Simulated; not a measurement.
# ScAl8In7Sb16 (cell with a defect): what the fields show

The calculation's input:

```
crystal:
  lattice:
    - [0.0, -9.0766373443, -6.430710872]
    - [9.0766373443, 0.0, 6.430710872]
    - [-9.0766373443, 0.0, 6.430710872]
  atoms:
    - { symbol: Al, position: [0.5, 0.0, 0.5] }
    - { symbol: Al, position: [1.0, 0.25, 0.75] }
    - { symbol: Al, position: [0.5, 0.25, 0.25] }
    - { symbol: Al, position: [0.5, 0.75, 0.75] }
    - { symbol: Al, position: [1.0, 0.0, 0.0] }
    - { symbol: Al, position: [1.0, 0.5, 0.5] }
    - { symbol: Al, position: [0.5, 0.5, 0.0] }
    - { symbol: Al, position: [1.0, 0.75, 0.25] }
    - { symbol: Sc, position: [0.25, 0.25, 0.5] }
    - { symbol: In, position: [0.75, 0.5, 0.75] }
    - { symbol: In, position: [0.25, 0.5, 0.25] }
    - { symbol: In, position: [0.25, 0.0, 0.75] }
    - { symbol: In, position: [0.75, 0.25, 0.0] }
    - { symbol: In, position: [0.75, 0.75, 0.5] }
    - { symbol: In, position: [0.25, 0.75, 0.0] }
    - { symbol: In, position: [0.75, 0.0, 0.25] }
    - { symbol: Sb, position: [0.25, 0.2411932669, 0.2411932669] }
    - { symbol: Sb, position: [0.75, 0.4911932669, 0.4911932669] }
    - { symbol: Sb, position: [0.25, 0.4911932669, 0.9911932669] }
    - { symbol: Sb, position: [0.25, 0.9911932669, 0.4911932669] }
    - { symbol: Sb, position: [0.75, 0.2411932669, 0.7411932669] }
    - { symbol: Sb, position: [0.75, 0.7411932669, 0.2411932669] }
    - { symbol: Sb, position: [0.25, 0.7411932669, 0.7411932669] }
    - { symbol: Sb, position: [0.75, 0.9911932669, 0.9911932669] }
    - { symbol: Sb, position: [0.5, 0.5088067331, 0.7588067331] }
    - { symbol: Sb, position: [1.0, 0.7588067331, 0.0088067331] }
    - { symbol: Sb, position: [0.5, 0.7588067331, 0.5088067331] }
    - { symbol: Sb, position: [0.5, 0.2588067331, 0.0088067331] }
    - { symbol: Sb, position: [1.0, 0.5088067331, 0.2588067331] }
    - { symbol: Sb, position: [1.0, 0.0088067331, 0.7588067331] }
    - { symbol: Sb, position: [0.5, 0.0088067331, 0.2588067331] }
    - { symbol: Sb, position: [1.0, 0.2588067331, 0.5088067331] }
  host:
    lattice:
      - [4.5383186722, 0.0, 0.0]
      - [0.0, 4.5383186722, 0.0]
      - [0.0, 0.0, 6.430710872]
    atoms:
      - { symbol: Al, position: [0.0, 0.0, 0.0] }
      - { symbol: In, position: [0.5, 0.5, 0.5] }
      - { symbol: Sb, position: [0.0, 0.5, 0.2323865338] }
      - { symbol: Sb, position: [0.5, 0.0, 0.7676134662] }
basis:
  ecutwfc: 420
  xc_grid: 2
kpoints:
  mp_grid: { grid: [2, 2, 2], shift: [0.5, 0.5, 0.5] }
hamiltonian:
  xc: pbe
scf:
  occupations: { method: gaussian, width: 0.02 }
output:
  forces: true
  stress: false
  eigenvalues: true
  charged_corrections:
    defect_position: [0.25, 0.25, 0.5]
    epsilon: [[18.0148, 0.0, 0.0], [0.0, 18.0148, 0.0], [0.0, 0.0, 16.9512]]
  write_density: true
  write_potential: true
  elf: true
  volumetric_format: npy
relax:
  adjacent_minimum: "off"
  f_tol: 0.025
  max_steps: 45
```

Run with:

```sh
dft run input.yaml --threads 4 --pin off --max-ram 10240MiB --backend cpu --events-out ev --progress --plain --runs-dir out
```

The fields are those of the run's last geometry, not of the input's.

Method: DFT PBE, scalar-relativistic, plane waves, PAW.

Core electrons are frozen (PAW), and the valence fields are smoothed inside the atomic spheres.

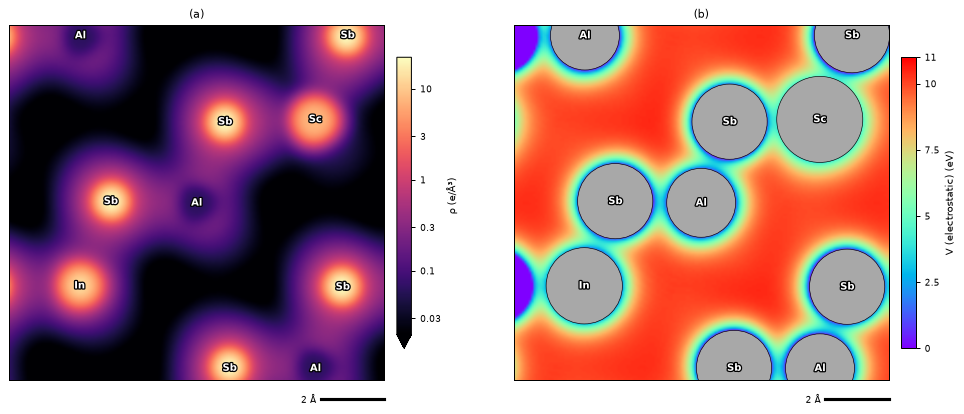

Figure 1. (a) valence charge density (pseudo); (b) electrostatic potential (local pseudopotential plus Hartree) felt by an electron on the (11̄0) plane of the calculation cell. Grey discs cover the atomic cores in the potential map.

Question: Describe what can be read from this map.

Answer:
- Atoms in the plane: Al, Sc, In and Sb.
- Al–Sb (2.71 Å): ρ is about 0.39 e/Å³ halfway.
- In–Sb (2.84 Å): the density is about 0.35 e/Å³ at the midpoint.
- Sc–Sb (2.84 Å): ρ at the midpoint is about 0.34 e/Å³.
- Between the atoms the lowest density in this plane is 0.009 e/Å³.
- Outside the cores the potential energy rises away from the atoms and is highest about 2.5 Å from the nearest atoms; its zero is arbitrary.

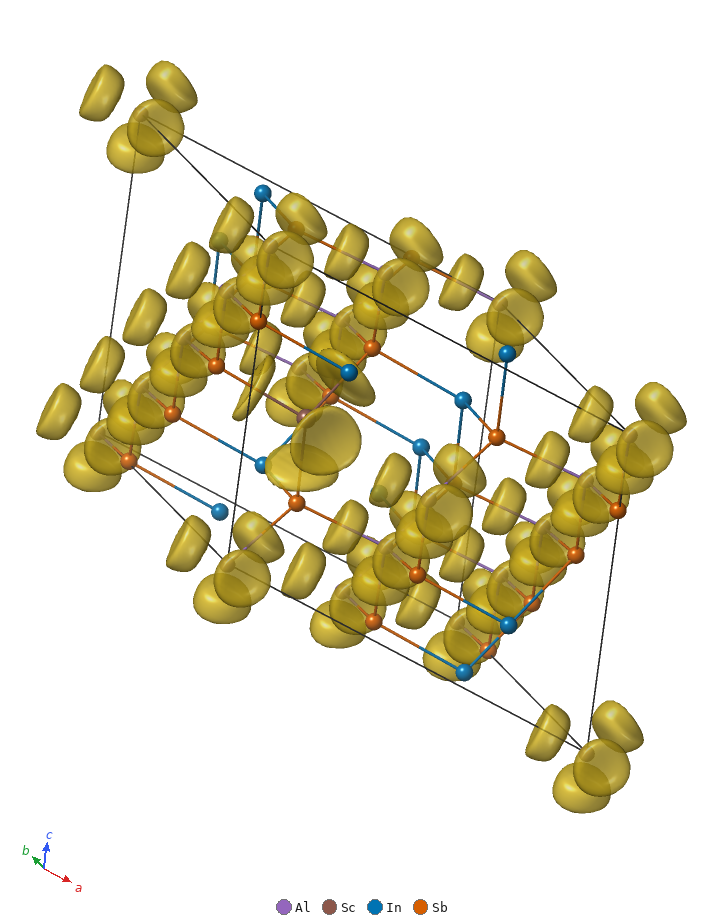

Figure 2. Isosurface of the ELF at 0.7 (yellow), seen slightly off an axis. Only the valence region is drawn (cores and ρ < 0.01 e/Å³ removed). Sticks mark near contacts.

Question: What do the ELF domains correspond to?

Answer: At this value the surface marks out 32 regions between bonded Al–Sb atoms (shared pairs) and four lobes of the valence shell of Sb pointing towards Sc (polar bonds), counted in one cell of 32 atoms. Regions shared between cells count once. Along the contacts the grid gives the following. Al–Sb (2.71 Å): the ELF peaks at about 0.90 between the atoms; localised, covalent bonding. In–Sb (2.84 Å): the ELF peaks at about 0.65 between the atoms.

Question: Does the calculation make it a metal, or give it a gap?

Answer: It is gapped, with a Kohn–Sham gap of 1.4 eV at the computed k-points (the band edges may lie off the mesh, which would make the gap smaller).

Cost: the PBE relaxation behind this (32 atoms in its input) took 2 min of wall time on 4 threads of Arm Neoverse V2, with a peak memory of 3.4 GiB. The machine was shared with other jobs. The program was a development build.
